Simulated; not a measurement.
System: Ga₂Pt, space group Fm-3m (No. 225).

Structure:
```yaml
crystal:
  lattice:
    - [2.95972, 2.95972, 0.00000]
    - [-2.95972, 2.95972, 0.00000]
    - [0.00000, 0.00000, 5.91944]
  atoms:
    - { symbol: Ga, position: [0.00000, 0.50000, 0.75000] }
    - { symbol: Ga, position: [0.50000, 0.00000, 0.75000] }
    - { symbol: Ga, position: [0.50000, 0.00000, 0.25000] }
    - { symbol: Ga, position: [0.00000, 0.50000, 0.25000] }
    - { symbol: Pt, position: [0.00000, 0.00000, 0.00000] }
    - { symbol: Pt, position: [0.50000, 0.50000, 0.50000] }
```

Calculation: energy, stress and cell of a relaxed crystal along a series of strains, atoms and what the cell freedom names relaxed within the symmetry; plane waves with PAW datasets, Γ-centred k mesh; energies extrapolated to zero smearing. Level: PBEsol, no spin polarisation.

- wave cutoff: 420 eV
- k mesh: 8×8×6
- occupations: Gaussian
- smearing width: 0.1 eV
- strain kind: biaxial in the ab plane
- cell freedom: length and tilt of c free

Describe the result: the energy change and volume change against strain. The strain takes the values −3, −2, −1, 0, 1, 2, 3 %.

The energy change is 8.65 meV/atom at strain −3 % and 7.42 meV/atom at 3 %; the lowest computed point is at strain 0 % (0.00 meV/atom). The volume change rises from −1.25 % at strain −3 % to 1.52 % at 3 %. The solid is metallic at every point.

```tsv
strain (%)	energy change (meV/atom)	volume change (%)
-3	8.65	-1.25
-2	3.94	-0.89
-1	1.02	-0.39
0	0.00	0.00
1	0.29	0.37
2	2.32	0.92
3	7.42	1.52
```

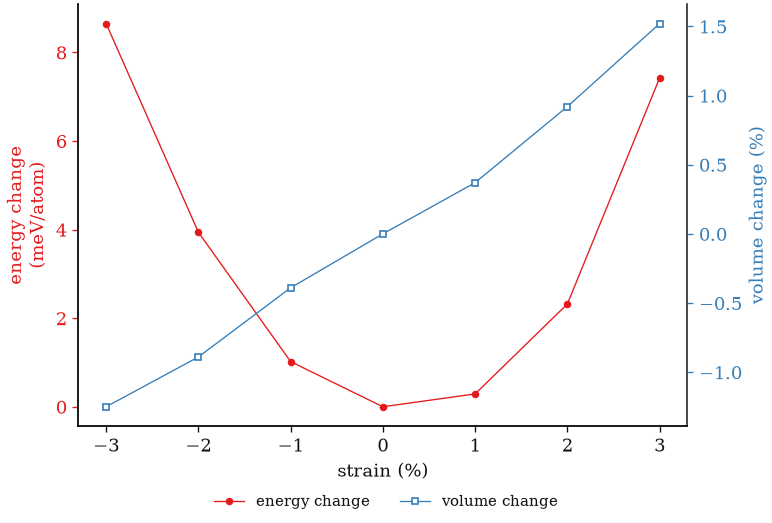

Caveats: given cell holds a small stress on this mesh.

Wall-clock times with 6 atoms in the input: PBEsol single point, 18 s; PBEsol cell relaxation (6 runs), 69 s to 1.8 min each. They ran on one thread of Arm Neoverse V1. Launch command: `dft run input.yaml --threads 1 --pin off --max-ram 2560MiB --backend cpu --events-out ev --progress --plain --runs-dir out`. This isn't a like-for-like benchmark. The hosts were shared with other jobs. The program was a development build.
